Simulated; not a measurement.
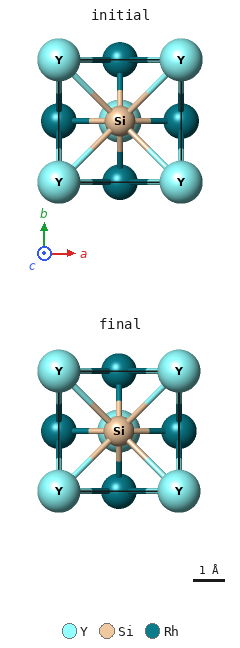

The structure of crystalline YSi2Rh2 (set up in I4/mmm) before (top) and after (bottom) a relaxation, at one scale.

The picture is a ball-and-stick view of the conventional cell (2 times the calculation's cell), seen along the c axis. Lengths and directions refer to the drawn axes.

Case: relaxed again under DFT LDA, scalar-relativistic, plane waves, PAW.

These are results of DFT LDA, scalar-relativistic, plane waves, PAW, not measurements. Settings: plane-wave cutoff 420 eV; k-point mesh 12 × 12 × 12; occupations gaussian; smearing width 0.1 eV; no spin polarisation; cell and atoms relaxed; force threshold 0.005 eV/Å; at most 50 steps.

### Describe what moved and what it gained.

The energy falls by 24.2 meV per atom in 5 accepted moves (6 points after the start). The largest force component goes from 0.38 to 0.00038 eV/Å. Pressure: −8.78 GPa at the start and −0.01 GPa at the end. At 1 point the geometry stayed and the basis and grid were re-selected for the new cell (energy shift of 0.3 meV per atom at most each time). The atoms keep their places relative to the cell (all moves are under 0.005 Å). The drawn cell changes as follows: a = b 4.058 → 3.984 Å (−1.8 %), c 10.005 → 9.847 Å (−1.6 %); the volume changes by −5.1 %. Among the contacts that change: Si–Y 3.784 → 3.724 Å, Si–Y 3.117 → 3.062 Å, Rh–Y 3.221 → 3.167 Å, Rh–Rh 2.869 → 2.817 Å. The space group stays I4/mmm (No. 139).

Cost: the LDA cell relaxation behind this (5 atoms in its input) took 2.9 min (wall time) on one thread of Arm Neoverse V1. The command was `dft run input.yaml --threads 1 --pin off --max-ram 2560MiB --backend cpu --events-out ev --progress --plain --runs-dir out`. The host was shared, and the program was a development build.
